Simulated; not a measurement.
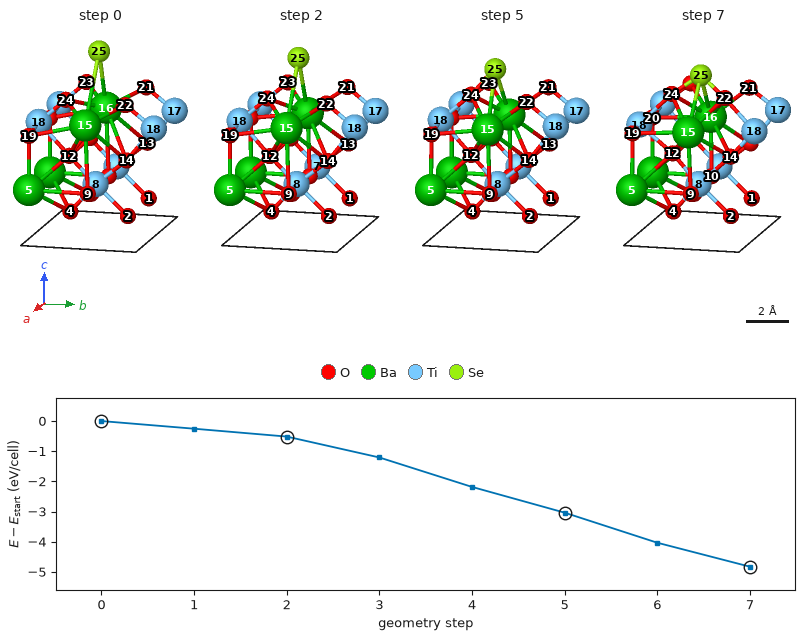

Frames of a constrained relaxation of a slab of composition Ba4Ti4SeO16 (cut from the R3m phase), marked on the history of the run. Style: ball-and-stick. Shown: the cell of the calculation, outlined in the plane, without the vacuum (origin shifted), slightly off an axis.

Case: Se put at a hollow O-O-Ba site. The slab is the (1 1 0) face of BaTiO3 with Se on it. 10 atoms are held fixed.

Theory: DFT PBE, scalar-relativistic, plane waves, PAW. (plane-wave cutoff 420 eV; k-point mesh 4 × 5 × 1; occupations gaussian; smearing width 0.05 eV; collinear spin; dipole correction; atoms relaxed in a fixed cell; force threshold 0.03 eV/Å; at most 70 steps)

Question: What happens along the run?

Answer: The run was cut off at its time limit before the relaxation converged, so the last structure is only a point on the way. The energy falls by 4.825 eV per cell of the calculation in 7 geometry steps. Largest force component: 0.74 eV/Å at the start, 2.9 eV/Å at the end. The Se atom moves most: 1.17 Å at 22° to the normal (−c side). By element the largest moves are Se 1.17 Å, Ba 0.52 Å, O 0.39 Å, Ti 0.20 Å. The cell stays as it was. Among the contacts that change: O–Se 2.936 → 1.623 Å, O–Se 2.854 → 1.718 Å, Ba–Se 4.104 → 3.323 Å, Ba–Ti 3.972 → 3.464 Å. New near contacts form, among them: O–Se (2.85 → 1.72 Å), O–Se (2.94 → 1.62 Å). Bond angles that change, for instance: Ba–O–Ti 108.2° → 87.0°, Ba–O–Ti 107.4° → 88.0°, Ba–Se–Ba 65.0° → 84.2°. The run took 28 min on 4 threads of Arm Neoverse V2, on a shared host, peak memory 5.2 GiB. From step 0 to 2: the Se atom moves most (0.34 Å), energy −0.514 eV per cell of the calculation. From step 2 to 5: the Se atom moves most (0.58 Å), energy −2.521 eV per cell of the calculation. From step 5 to 7: the Se atom moves most (0.39 Å), energy −1.790 eV per cell of the calculation.

Limits of the set-up: the periodic images lie only 5.8 Å apart, so the values are limited by the cell's size.
